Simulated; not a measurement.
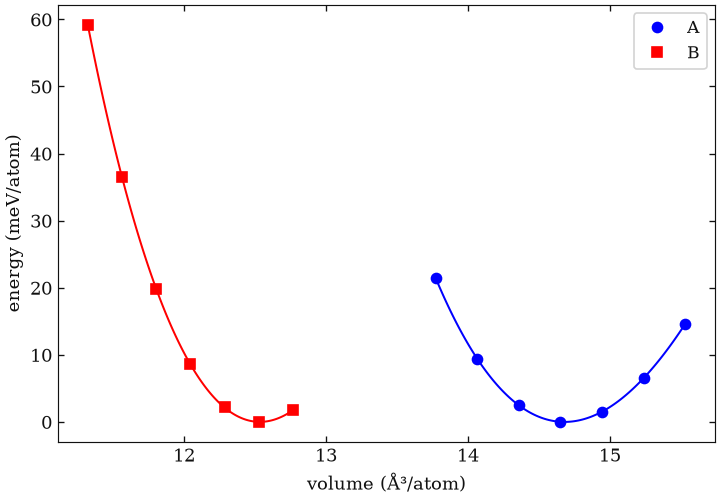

The figure compares two calculations of the energy against volume, each curve from its own zero. The first is for Cu₃Sn, space group Fm-3m (No. 225).

The cell holds 4 atoms.

Calculation: plane-wave DFT, no spin polarisation; energies at scaled volumes of the given cell, shape and fractions fixed, counted from the fit's minimum, third-order Birch-Murnaghan fit. Level: PBE.

k mesh 8×8×8; occupations Fermi–Dirac; smearing width 0.05 eV; potentials built-in PAW; wave cutoff 420 eV; density cutoff 1680 eV.

In the second, Sn is replaced by Al on all its sites, which gives AlCu₃ in the same structure.

Which of A and B is the second calculation, and what did the change do?

B. The equilibrium volume falls from 14.68 to 12.53 Å³/atom (−15 %) and the bulk modulus rises from 107 to 133 GPa (+24 %).

V0 and the bulk modulus come from third-order Birch–Murnaghan fits.

Timing: of two timed runs behind this (PBE equation of state; inputs of 4 atoms), the shorter took 5.2 s of wall time and the longer 8.8 s, on 2 threads of AMD EPYC 9R45 (Zen 5) or Arm Neoverse V2. The hosts were shared, so the times are rough. The program was a development build.
